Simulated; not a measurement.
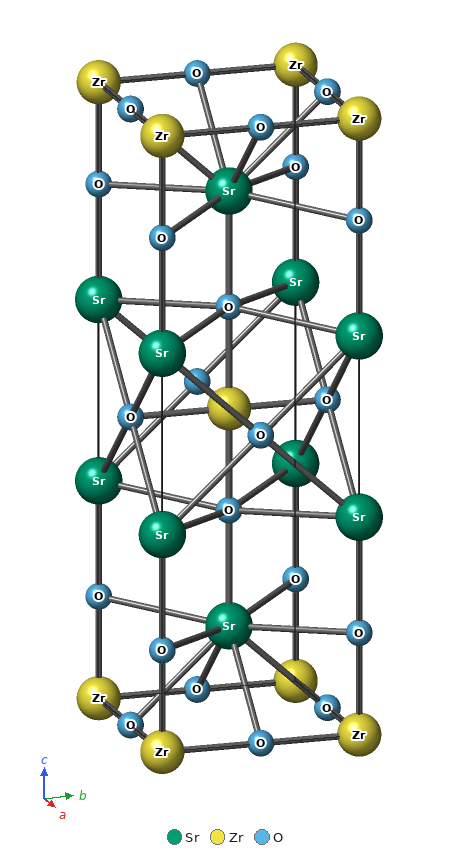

An orthographic ball-and-stick view of the structure, slightly off an axis. One conventional unit cell is framed, with atoms on its boundary repeated.

Sr$_{2}$ZrO$_{4}$, K₂NiF₄ type, space group I4/mmm (No. 139), a = 4.121 Å, b = 4.121 Å, c = 12.752 Å, α = 90.00°, β = 90.00°, γ = 90.00°. Provenance: a structure listed in the Materials Project. Earlier steps of the study, as a rule a relaxation of our own, may have changed the cell and positions, so they can lie some per cent off the listed ones. The program was used for an electronic-structure calculation on it.

This one geometry was computed with an electronic-structure code (DFT, plane waves, PAW) at five levels of theory: HSE06, PBE with spin-orbit coupling, PBE, PBE0 and r2SCAN. It was relaxed beforehand with r2SCAN.

Question: Which level gives the highest pressure at this volume, and what does that say about its equilibrium volume?

Answer: Highest: PBE with spin-orbit coupling (2.4 GPa) and PBE (2.4 GPa), which points to the largest equilibrium volume. Lowest, with the smallest volume: HSE06 (-0.9 GPa) and PBE0 (-0.9 GPa). Levels within 0.5 GPa of each other can't be told apart.

Question: How does the band gap change with the level of theory?

Answer: PBE with spin-orbit coupling: a gap of 3.25 eV, indirect; PBE: a gap of 3.25 eV, indirect; r2SCAN: a gap of 3.77 eV, indirect; HSE06: a gap of 4.73 eV, indirect; PBE0: a gap of 5.49 eV, indirect.

Question: Collect the results in a table.

Answer:
| level | cutoff (eV) | k-mesh of the run's cell | gap (eV) | pressure (GPa) |
| --- | --- | --- | --- | --- |
| HSE06 | 420 | 6×6×6 | 4.73 | -0.9 |
| PBE with spin-orbit coupling | 420 | 8×8×8 | 3.25 | 2.4 |
| PBE | 420 | 8×8×8 | 3.25 | 2.4 |
| PBE0 | 420 | 6×6×6 | 5.49 | -0.9 |
| r2SCAN | 500 | 8×8×8 | 3.77 | 0.0 |

Gaps are taken on the k-mesh or band path of each run.

Cost: 5 timed runs behind this (inputs of 7 atoms) took 5.4 s to 3.5 min of wall time each (median 27 s), on 4 threads of Arm Neoverse V2. Of these: PBE band structure, 5.4 s; r2SCAN single point, 8 s; HSE06 single point, 3.5 min; PBE0 single point, 3.5 min. Launch command: `dft run input.yaml --threads 4 --pin off --max-ram 6451MiB --backend cpu --events-out ev --progress --plain --runs-dir out`. The times give a sense of scale, and aren't a controlled comparison. The hosts were shared, so the times are rough. The program was a development build.
